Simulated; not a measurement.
Geometry relaxation of Ge (part 2 of 2)

The same run, continued: Ge (R-3, 8 atoms in the cell); DFT r2SCAN, scalar-relativistic, plane waves, PAW, no spin polarisation; cutoff 500 eV, 6×6×6 k-mesh, Gaussian smearing of 0.1 eV. The structure derives from a Materials Project entry.

Geometry of the input (Å; fractional positions):
```
5.0124  2.8939  1.9886
-5.0124  2.8939  1.9886
0.0000  -5.7878  1.9886
Ge 0.7145  0.7145  0.7145
Ge 0.2855  0.2855  0.2855
Ge 0.0269  0.7218  0.5301
Ge 0.5301  0.0269  0.7218
Ge 0.7218  0.5301  0.0269
Ge 0.9731  0.2782  0.4699
Ge 0.4699  0.9731  0.2782
Ge 0.2782  0.4699  0.9731
```

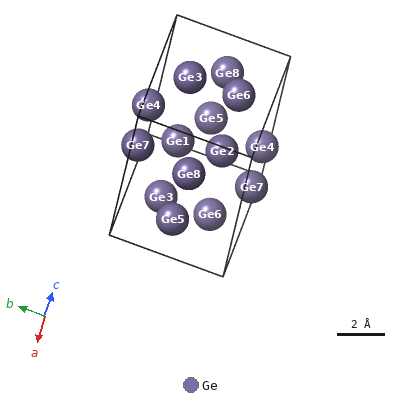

Figure 1. The geometry at step 3 of the log (spheres-only view of the cell of the calculation, seen at an oblique angle; atoms are numbered from 1 in the order of the input).

```
basis re-selected at this cell: Δ(F+E_penalty+E_count) = +1.942e-3 eV, ΔP = -0.008 GPa vs the last step (what re-selecting the basis moved, of the pressure what is left beyond the Pulay correction that the steps carried, after the strain that the cell walked since its last selection, with what the two solves' SCF thresholds leave and, on support functions, any second-order correction that the steps lacked; it is no measure of the basis error at this ecutwfc). This SCF's stress stands 2.22e-2 GPa from its target on what of the cell is left free (relax.cell.stress_tol is 5.00e-2 GPa) and its largest allowed force component is 2.78e-3 eV/Å (relax.f_tol is 5.00e-3 eV/Å): within both
SCF converged after 6 iterations
Free energy (F): -34421.835094 eV
Harris-Foulkes:  -34421.835094 eV  (|F-HF|=7.28e-12)
Internal energy: -34421.833667 eV  (E = F + TS)
E sigma→0 (E₀):  -34421.834380 eV
Entropy (-TS):   -0.001427 eV (-0.178 meV/atom)
Fermi energy:    9.379281 eV
--- Per-component energies (eV) ---
  E_band       = -1155.295909
  E_kinetic    = 886.736894
  E_local      = -18756.870485  (includes V_loc(G=0)·N_el)
  E_nonlocal   = 3355.398450
  E_hartree    = 8234.022959
  E_xc         = -552.561193
  E_vxc        = -542.549413  (∫ρ·V_xc dr)
  E_paw        = -16268.363253  (= ΣΔE_a)
  E_vpaw       = -2596.346687  (= ΣTr[D̂ρ^β])
  E_aug_tail   = 0.000128  (compensation charges beyond the density's cutoff)
  E_vtau       = 30.289660  (kinetic-family band-sum trace: ∫τ·v_τ [+ j·A + Jᵃ·Aᵃ] dr)
  E_ewald      = -11311.511040
  E_core_change = -8.686126  (= ΣΔE_core)
  E_smearing   = -0.001427  (= −TS)
  E_closure    = 0.000000  (closes the sum)
  Σ components = -34421.835094   (vs F -34421.835094, Δ=0.00e0)
--- Forces (eV/Å), atoms counted from 1 ---
  atom   1  Ge    -0.00000000     0.00000000    -0.00189158
  atom   2  Ge     0.00000000    -0.00000000     0.00189158
  atom   3  Ge     0.00223073     0.00169212     0.00061540
  atom   4  Ge    -0.00258078     0.00108581     0.00061540
  atom   5  Ge     0.00035005    -0.00277793     0.00061540
  atom   6  Ge    -0.00223073    -0.00169212    -0.00061540
  atom   7  Ge     0.00258078    -0.00108581    -0.00061540
  atom   8  Ge    -0.00035005     0.00277793    -0.00061540
  max |Σ_I F_I| component: 2.34e-17 eV/Å
--- Stress (GPa, compression-positive) ---
       -0.022166       0.000000       0.000000
       -0.000000      -0.022166       0.000000
        0.000000       0.000000       0.001687
  P = ⅓ Tr σ = -0.0142 GPa (-0.142 kbar)
--- Band table (eV; the first three rows and the last of 40) ---
  k-point 0: bands = ["-16.0827", "-16.0827", "-16.0813", "-16.0612", "-16.0612", "-16.0505", "-16.0377", "-16.0377", "-16.0112", "-16.0112", "-15.9861", "-15.9434", "-15.9434", "-15.9421", "-15.9209", "-15.9191", "-15.9191", "-15.9129", "-15.9129", "-15.8964", "-15.8711", "-15.8568", "-15.8568", "-15.8564", "-15.8564", "-15.8483", "-15.8483", "-15.8452", "-15.8001", "-15.8001", "-15.7991", "-15.7991", "-15.7925", "-15.7701", "-15.7701", "-15.7698", "-15.7659", "-15.7195", "-15.7072", "-15.7072", "-4.1303", "-0.2718", "0.3485", "0.3485", "0.5680", "2.2075", "2.2075", "2.2570", "4.6774", "4.6774", "5.3855", "5.6874", "5.6874", "8.0158", "8.0158", "8.5069", "11.1125", "11.4742", "11.4742", "13.8759", "13.8759", "14.0254", "14.4534", "14.4534", "14.7087", "16.1383", "16.2871", "16.2871"]
  k-point 1: bands = ["-16.0834", "-16.0806", "-16.0790", "-16.0635", "-16.0574", "-16.0480", "-16.0417", "-16.0375", "-16.0093", "-15.9985", "-15.9828", "-15.9576", "-15.9470", "-15.9444", "-15.9273", "-15.9230", "-15.9171", "-15.9139", "-15.9040", "-15.8958", "-15.8784", "-15.8719", "-15.8625", "-15.8555", "-15.8501", "-15.8448", "-15.8420", "-15.8352", "-15.8161", "-15.8014", "-15.8002", "-15.7914", "-15.7873", "-15.7770", "-15.7694", "-15.7654", "-15.7543", "-15.7212", "-15.7091", "-15.7084", "-3.9711", "-0.5380", "-0.1718", "0.2269", "0.4972", "2.1166", "2.3825", "2.7829", "4.4732", "4.9954", "5.8859", "6.1796", "6.4900", "7.3937", "7.5705", "8.3210", "11.1942", "11.8853", "12.0642", "12.6931", "13.2233", "13.3458", "14.2837", "14.3389", "14.5554", "15.0487", "15.5311", "15.9526"]
  k-point 2: bands = ["-16.0843", "-16.0769", "-16.0727", "-16.0656", "-16.0518", "-16.0453", "-16.0403", "-16.0347", "-16.0101", "-15.9894", "-15.9790", "-15.9713", "-15.9508", "-15.9429", "-15.9339", "-15.9249", "-15.9189", "-15.9137", "-15.9053", "-15.8991", "-15.8846", "-15.8740", "-15.8665", "-15.8632", "-15.8551", "-15.8431", "-15.8336", "-15.8286", "-15.8237", "-15.8080", "-15.8024", "-15.7854", "-15.7836", "-15.7721", "-15.7694", "-15.7557", "-15.7447", "-15.7239", "-15.7128", "-15.7118", "-3.5142", "-1.4995", "-0.5469", "-0.0146", "0.4180", "1.9157", "2.8579", "3.5544", "4.5387", "5.8939", "6.0423", "6.6470", "7.1775", "7.4364", "7.9482", "8.3789", "10.0719", "10.7502", "12.0476", "12.1140", "12.4767", "12.8467", "13.4257", "13.9390", "14.4663", "14.9578", "15.2487", "16.0403"]
  k-point 39: bands = ["-16.0793", "-16.0793", "-16.0760", "-16.0449", "-16.0420", "-16.0420", "-16.0243", "-16.0188", "-16.0188", "-16.0091", "-15.9711", "-15.9711", "-15.9556", "-15.9534", "-15.9534", "-15.9317", "-15.9317", "-15.9059", "-15.9013", "-15.9013", "-15.8911", "-15.8909", "-15.8909", "-15.8463", "-15.8463", "-15.8430", "-15.8358", "-15.8358", "-15.8341", "-15.7884", "-15.7859", "-15.7859", "-15.7778", "-15.7599", "-15.7599", "-15.7448", "-15.7448", "-15.7270", "-15.7270", "-15.7262", "-1.8814", "-1.8814", "-1.5674", "-0.7960", "-0.1258", "-0.1258", "4.2636", "5.8784", "6.0620", "6.0620", "6.4958", "6.4958", "6.8220", "7.1624", "9.6134", "9.6134", "10.5504", "10.8817", "12.3422", "12.3422", "12.5106", "12.5273", "12.6722", "12.6722", "12.8984", "13.7532", "13.8496", "13.8496"]
--- Relaxed structure (4 steps of the walk, 4 accepted, 1 SCFs on fresh bases) ---
  F+E_penalty+E_count = -34421.83509354 eV   max|allowed force component| = 2.778e-3 eV/Å   (the final SCF, on the basis selected at the relaxed cell)
  cell:  # Å, volume = 166.9535 Å³
    - [4.946065564283133, 2.855612284968405, 1.9700863685378913]
    - [-4.946065564283133, 2.855612284968405, 1.9700863685378913]
    - [3.0390235595793118e-19, -5.71122456993681, 1.9700863685378913]
  atoms:
    - { symbol: Ge, position: [0.7128722713116709, 0.7128722713116709, 0.7128722713116709] }
    - { symbol: Ge, position: [0.287127728688329, 0.287127728688329, 0.287127728688329] }
    - { symbol: Ge, position: [0.02115078085923411, 0.7173445862006742, 0.5235354562314117] }
    - { symbol: Ge, position: [0.5235354562314117, 0.021150780859233997, 0.7173445862006743] }
    - { symbol: Ge, position: [0.7173445862006742, 0.5235354562314117, 0.021150780859233942] }
    - { symbol: Ge, position: [0.9788492191407656, 0.2826554137993255, 0.47646454376858793] }
    - { symbol: Ge, position: [0.476464543768588, 0.9788492191407658, 0.2826554137993257] }
    - { symbol: Ge, position: [0.2826554137993257, 0.47646454376858804, 0.9788492191407658] }
```

Trajectory as extended XYZ (Å, eV, eV/Å), 5 frames, from step=1 to step=5
```
8
Lattice="5.0124 2.8939 1.9886 -5.0124 2.8939 1.9886 0.0000 -5.7878 1.9886" Properties=species:S:1:pos:R:3:forces:R:3 step=1 energy=-34421.76565 pressure_GPa=-2.76
Ge    0.0000    0.0000    4.2625    0.0000   0.0000  -0.1673
Ge    0.0000    0.0000    1.7034    0.0000   0.0000   0.1673
Ge   -3.4828   -0.9012    2.5430    0.0963  -0.0611  -0.1605
Ge    2.5219   -2.5656    2.5430    0.0048   0.1139  -0.1605
Ge    0.9609    3.4668    2.5430   -0.1010  -0.0528  -0.1605
Ge    3.4828    0.9012    3.4229   -0.0963   0.0611   0.1605
Ge   -2.5219    2.5656    3.4229   -0.0048  -0.1139   0.1605
Ge   -0.9609   -3.4668    3.4229    0.1010   0.0528   0.1605
8
Lattice="4.9450 2.8550 1.9669 -4.9450 2.8550 1.9669 0.0000 -5.7099 1.9669" Properties=species:S:1:pos:R:3:forces:R:3 step=2 energy=-34421.83616 pressure_GPa=0.09
Ge    0.0000    0.0000    4.2033    0.0000   0.0000   0.0532
Ge    0.0000    0.0000    1.6973    0.0000   0.0000  -0.0532
Ge   -3.4405   -0.8851    2.4923    0.0003   0.0155  -0.0163
Ge    2.4868   -2.5370    2.4923   -0.0136  -0.0075  -0.0163
Ge    0.9538    3.4221    2.4923    0.0133  -0.0080  -0.0163
Ge    3.4405    0.8851    3.4083   -0.0003  -0.0155   0.0163
Ge   -2.4868    2.5370    3.4083    0.0136   0.0075   0.0163
Ge   -0.9538   -3.4221    3.4083   -0.0133   0.0080   0.0163
8
Lattice="4.9449 2.8550 1.9720 -4.9449 2.8550 1.9720 0.0000 -5.7099 1.9720" Properties=species:S:1:pos:R:3:forces:R:3 step=3 energy=-34421.83695 pressure_GPa=-0.02
Ge    0.0000    0.0000    4.2148    0.0000   0.0000   0.0142
Ge    0.0000    0.0000    1.7012    0.0000   0.0000  -0.0142
Ge   -3.4425   -0.8809    2.4885   -0.0010   0.0069   0.0009
Ge    2.4841   -2.5408    2.4885   -0.0054  -0.0043   0.0009
Ge    0.9583    3.4217    2.4885    0.0065  -0.0026   0.0009
Ge    3.4425    0.8809    3.4275    0.0010  -0.0069  -0.0009
Ge   -2.4841    2.5408    3.4275    0.0054   0.0043  -0.0009
Ge   -0.9583   -3.4217    3.4275   -0.0065   0.0026  -0.0009
8
Lattice="4.9461 2.8556 1.9701 -4.9461 2.8556 1.9701 0.0000 -5.7112 1.9701" Properties=species:S:1:pos:R:3:forces:R:3 step=4 energy=-34421.83703 pressure_GPa=-0.01
Ge    0.0000    0.0000    4.2133    0.0000   0.0000  -0.0019
Ge    0.0000    0.0000    1.6970    0.0000   0.0000   0.0019
Ge   -3.4434   -0.8812    2.4863    0.0022   0.0017   0.0006
Ge    2.4848   -2.5415    2.4863   -0.0026   0.0011   0.0006
Ge    0.9586    3.4227    2.4863    0.0004  -0.0028   0.0006
Ge    3.4434    0.8812    3.4239   -0.0022  -0.0017  -0.0006
Ge   -2.4848    2.5415    3.4239    0.0026  -0.0011  -0.0006
Ge   -0.9586   -3.4227    3.4239   -0.0004   0.0028  -0.0006
8
Lattice="4.9461 2.8556 1.9701 -4.9461 2.8556 1.9701 0.0000 -5.7112 1.9701" Properties=species:S:1:pos:R:3:forces:R:3 step=5 energy=-34421.83509 pressure_GPa=-0.01
Ge    0.0000    0.0000    4.2133    0.0000   0.0000  -0.0019
Ge    0.0000    0.0000    1.6970    0.0000   0.0000   0.0019
Ge   -3.4434   -0.8812    2.4863    0.0022   0.0017   0.0006
Ge    2.4848   -2.5415    2.4863   -0.0026   0.0011   0.0006
Ge    0.9586    3.4227    2.4863    0.0003  -0.0028   0.0006
Ge    3.4434    0.8812    3.4239   -0.0022  -0.0017  -0.0006
Ge   -2.4848    2.5415    3.4239    0.0026  -0.0011  -0.0006
Ge   -0.9586   -3.4227    3.4239   -0.0003   0.0028  -0.0006
```

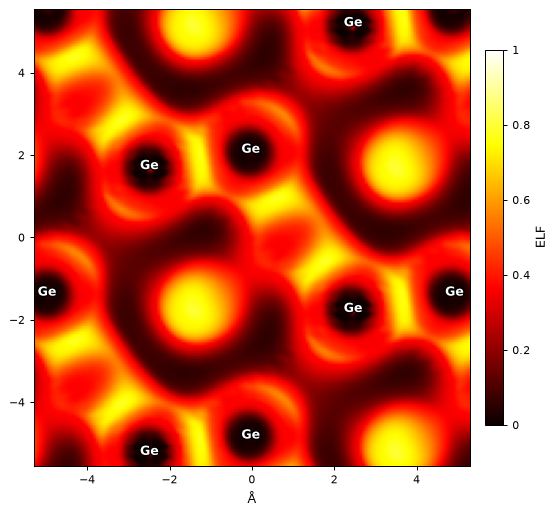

Figure 2. Electron localisation function on the (101) plane of the conventional cell. Ge–Ge (2.49 Å): the ELF peaks at about 0.75 between the atoms, as expected for localised, shared-pair bonding. The plotted fields are those of the smooth pseudo-waves, so they aren't physical inside the PAW spheres.

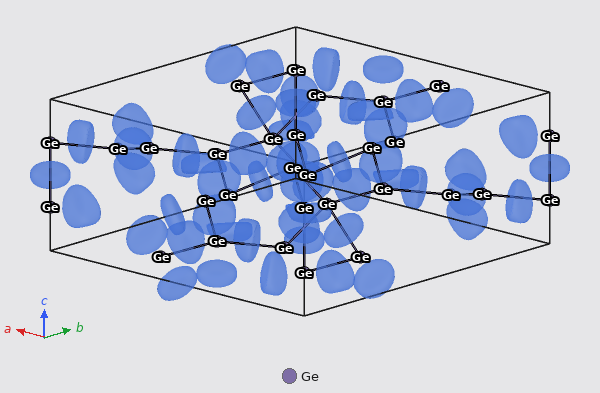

Figure 3. Isosurface of the ELF at 0.6 (blue), seen at an oblique angle. Only the valence region is drawn (cores and ρ < 0.01 e/Å³ removed). Sticks mark near contacts. The outline is the cell set on symmetry axes. Values along some short contacts: Ge–Ge (2.46 Å): the ELF peaks at about 0.80 between the atoms, which marks a shared electron pair.

Results in brief

| quantity | value |
| --- | --- |
| outcome | converged |
| space group (tolerance 0.01 Å) | R-3 (148) |
| electrons treated | 112 |
| free energy | −34421.8351 eV |
| Fermi energy | 9.379 eV |
| gap on the k-point mesh | none (metallic) |
| pressure | −0.01 GPa |
| final volume | 166.95 Å³ |
| largest force (length of the vector) at the end | 0.003 eV/Å |
| final cell | a = 6.041 Å, b = 6.041 Å, c = 6.041 Å, α = 109.91°, β = 109.91°, γ = 109.91° |
| hardware | 2 threads of Oxide Virtual Turin-like (Zen 5), 32 GiB of memory available, shared host |
| wall time | 95 s (CPU time 3.1 min) |
| peak memory | 1.1 GiB |
